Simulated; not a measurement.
Here is a crystal structure:

```cif
data_structure
_symmetry_space_group_name_H-M 'P 1'
_symmetry_Int_Tables_number 1
_cell_length_a 2.5221
_cell_length_b 2.5221
_cell_length_c 3.4598
_cell_angle_alpha 90.000
_cell_angle_beta 90.000
_cell_angle_gamma 90.000
_cell_volume 22.01
loop_
_atom_site_label
_atom_site_type_symbol
_atom_site_fract_x
_atom_site_fract_y
_atom_site_fract_z
_atom_site_occupancy
C1 C 0.50000 0.50000 0.50000 1
C2 C 0.00000 0.50000 0.25000 1
C3 C 0.00000 0.00000 0.00000 1
C4 C 0.50000 0.00000 0.75000 1
```

> What would you see if this were drawn?

The element is carbon. It belongs to space group I4_1/amd (No. 141) and has a body-centred tetragonal lattice. The cell holds four atoms. C is coordinated by four C in a tetrahedral arrangement at 1.53 Å. The bonds build a three-dimensional framework.

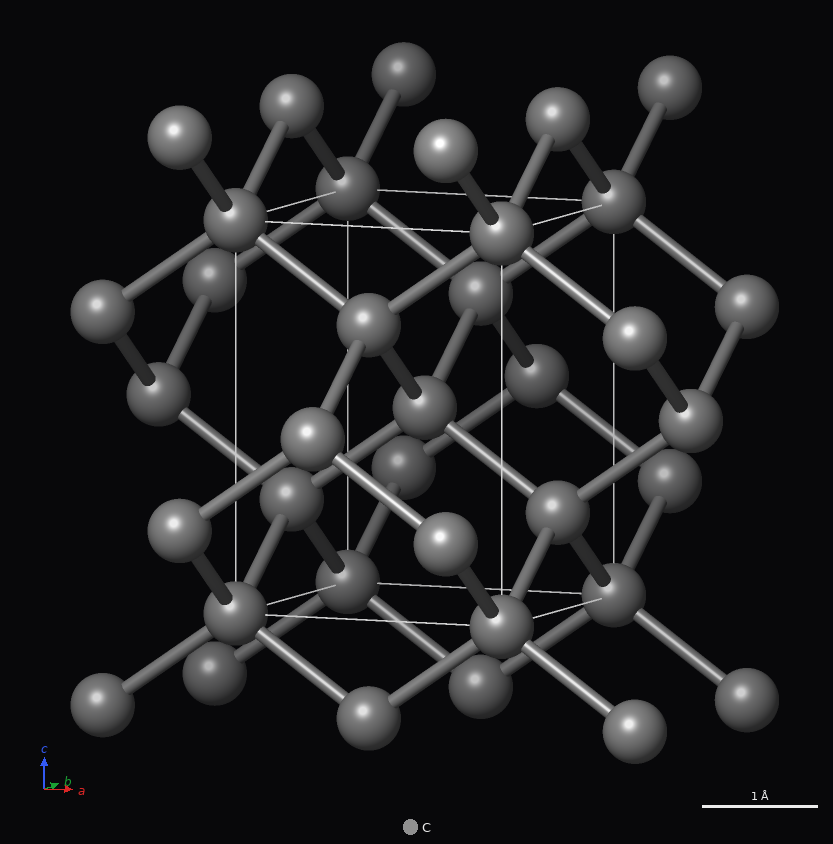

Crystal structure, ball-and-stick style, seen slightly off an axis. The conventional unit cell is outlined; an atom on or near a face, edge or corner is repeated at each equivalent position. Periodic images bonded to atoms of the box are shown as well.

Source of the structure: a structure as deposited in the Crystallography Open Database. The cell was then strained or its atoms displaced on purpose. It was run through an electronic-structure code as a DFT input.

At this level of theory the cell isn't at rest (compressed, at 16 GPa), so its distances can differ from those at equilibrium, the more so the softer the solid.

Cost: the run behind this (2 atoms in its input) needed 3.9 s on one thread of Intel Xeon 6975P-C (Granite Rapids), with a peak memory of 0.41 GiB. Launch command: `dft run input.yaml --threads 1 --pin off --max-ram 3072MiB --backend cpu --events-out ev --progress --plain --runs-dir out`. The host was shared, and the program was a development build.
